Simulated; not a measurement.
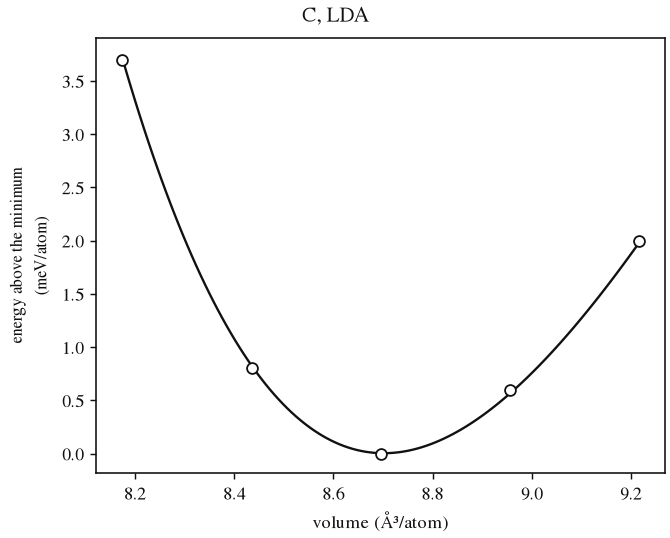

The figure shows the energy above the minimum against volume for C, space group Fmmm (No. 69).

Starting cell:
```xyz
2
Lattice="0.0000 2.1167 3.3597 1.2228 0.0000 3.3597 1.2228 2.1167 0.0000" Properties=species:S:1:pos:R:3 pbc="T T T"
C     1.2228    0.7057    3.3597
C     1.2228    3.5276    3.3597
```

Method: third-order Birch-Murnaghan fit to density functional energies at scaled volumes of the given relaxed cell, shape and atoms relaxed at each volume (as far as symmetry leaves them free); energies count from the fitted minimum; plane waves with PAW datasets, Γ-centred k mesh. Level: LDA, no spin polarisation.

- wave cutoff: 420 eV
- k mesh: 18×18×18
- occupations: Gaussian
- smearing width: 0.02 eV

From this curve and the settings, what does the calculation give for the pressure and gap on the k mesh at the same points?

The pressure falls from 2.58 GPa at volume 8.174 Å³/atom to −1.06 GPa at 9.217 Å³/atom, and changes sign near 8.70 Å³/atom. The gap on the k mesh stays open and runs from 0.069 eV at volume 8.174 Å³/atom to 0.056 eV at 9.217 Å³/atom, with its largest value, 0.094 eV, at 8.435 Å³/atom.

```json
{"volume (Å³/atom)": "8.174", "pressure (GPa)": "2.58", "gap on the k mesh (eV)": "0.069"}
{"volume (Å³/atom)": "8.435", "pressure (GPa)": "1.06", "gap on the k mesh (eV)": "0.094"}
{"volume (Å³/atom)": "8.696", "pressure (GPa)": "0.01", "gap on the k mesh (eV)": "0.079"}
{"volume (Å³/atom)": "8.957", "pressure (GPa)": "-0.66", "gap on the k mesh (eV)": "0.067"}
{"volume (Å³/atom)": "9.217", "pressure (GPa)": "-1.06", "gap on the k mesh (eV)": "0.056"}
```

Caveats: a crossing between the sampled k points may be missed; pressure derivative unusual.

Wall time of the runs with 2 atoms in the input, where recorded: LDA cell relaxation, 47 s on one thread of Intel Xeon Platinum 8488C (Sapphire Rapids); LDA fixed-volume relaxation (4 runs), 2.5 to 3.6 min each on one thread of AMD EPYC (Zen 3). Launch command of the longest: `dft run input.yaml --threads 1 --pin off --max-ram 2560MiB --backend cpu --events-out ev --progress --plain --runs-dir out`. Each time covers all that its run computed. The hosts were shared, so the times are rough. The program was a development build.
